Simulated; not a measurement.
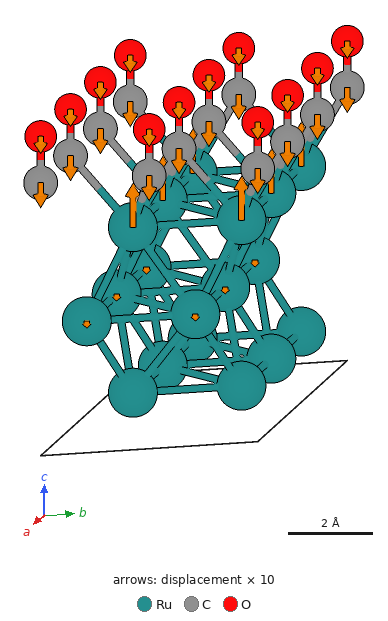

This is a constrained relaxation of a slab of composition Ru3CO (cut from the P6_3/mmc phase). The starting structure is drawn; orange arrows show the displacements, 10 times their true length.

A ball-and-stick model of the 3 × 2 repeat of the cell, outlined in the plane, without the vacuum, seen slightly off an axis.

Case: CO put at a hollow Ru-Ru-Ru site. The slab is the (0 0 1) face of Ru with CO on it. 1 atoms are held fixed.

Computed with DFT PBEsol, scalar-relativistic, plane waves, PAW.

Input file:
```yaml
crystal:
  lattice:
    - [2.6895239998, 0.0, 0.0]
    - [-1.3447619999, 2.3291961079, 0.0]
    - [0.0, 0.0, 24.4019209521]
  atoms:
    - { symbol: Ru, position: [0.3333333333, 0.6666666667, 0.3483332323] }
    - { symbol: Ru, position: [0.6666666667, 0.3333333333, 0.4323940769] }
    - { symbol: Ru, position: [0.3333333333, 0.6666666667, 0.5164524105] }
    - { symbol: C, position: [0.0, 0.0, 0.5844798417] }
    - { symbol: O, position: [0.0, 0.0, 0.6316072791] }
basis:
  ecutwfc: 420
kpoints:
  mp_grid: { grid: [12, 12, 1] }
hamiltonian:
  xc: pbesol
scf:
  occupations: { method: gaussian, width: 0.1 }
output:
  forces: true
  eigenvalues: true
relax:
  adjacent_minimum: "off"
  f_tol: 0.03
  max_steps: 70
  constraints: [{ sites: [0] }]
efield:
  axis: 3
  dipole_correction: true
  ramp_width: 0.04
```

Command:
```bash
dft run input.yaml --threads 1 --pin off --max-ram 2560MiB --backend cpu --events-out ev --progress --plain --runs-dir out
```

### Atoms of which element are displaced furthest, and by how much?

Ruthenium: up to 0.11 Å, against 0.06 Å for carbon.

### Describe the change and its energy.

The largest move is that of Ru3, 0.11 Å along the normal (+c). By element the largest moves are Ru 0.11 Å, C 0.06 Å, O 0.04 Å. The cell doesn't change. Some distances before and after: Ru3–C4 2.273 → 2.149 Å, Ru2–Ru3 2.573 → 2.676 Å, C4–O5 1.150 → 1.170 Å, Ru1–Ru2 2.573 → 2.558 Å. Among the angles between lasting bonds that change: Ru3–C4–Ru3 72.5° → 77.5°, Ru3–C4–O5 136.9° → 133.7°. Over 3 accepted moves (4 points after the start) the energy falls by 0.195 eV per cell of the calculation. The largest force component goes from 2.5 to 0.03 eV/Å. The line search rejected the trial step at point 3 of the run, counted from 0. The run took 35 s on 1 thread of Intel(R) Xeon(R) Platinum 8488C (Sapphire Rapids), with other jobs on the host, peak memory 0.47 GiB.

Limits of the set-up: the periodic images lie only 2.7 Å apart, so the values are limited by the cell's size.
